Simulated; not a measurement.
ZrGe$_{2}$

```xyz
12
Lattice="3.7943 0.0000 0.0000 0.0000 14.9223 0.0000 0.0000 0.0000 3.7638" Properties=species:S:1:pos:R:3 pbc="T T T"
Zr    0.0000    1.5606    0.9410
Zr    1.8971    5.9006    2.8229
Zr    1.8971    9.0217    0.9410
Zr    0.0000   13.3617    2.8229
Ge    1.8971    3.7277    0.9410
Ge    0.0000    3.7334    2.8229
Ge    0.0000    6.5731    0.9410
Ge    1.8971    0.8880    2.8229
Ge    0.0000   11.1889    0.9410
Ge    1.8971   11.1945    2.8229
Ge    1.8971   14.0343    0.9410
Ge    0.0000    8.3492    2.8229
```

Space group Cmcm.

All numbers below come from DFT PBEsol, scalar-relativistic, plane waves, PAW.

Q: What can the converged electron localisation function tell about the bonding?

A: Ge–Ge (2.59 Å): the ELF reaches about 0.50 near the midpoint.
Zr–Ge (2.87 Å): the ELF peaks at about 0.55 in the valence shell of Ge, 1.2 Å from its nucleus, and is about 0.35 at the midpoint.

Q: Does the calculation make it a metal, or give it a gap?

A: It has no gap at the Fermi level in this calculation.

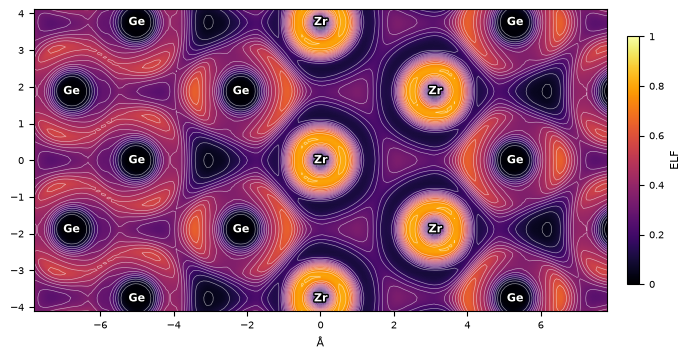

Computed electron localisation function on the (100) plane of the conventional cell. 

Cost: a run of the PBEsol single point behind this (12 atoms in its input) took 1.8 min on one thread of Intel Xeon 6975P-C (Granite Rapids), with a peak memory of 1.6 GiB. Launch command: `dft run input.yaml --threads 1 --pin off --max-ram 2560MiB --backend cpu --events-out ev --progress --plain --runs-dir out`. The host was shared, so the time is rough. The program was a development build.
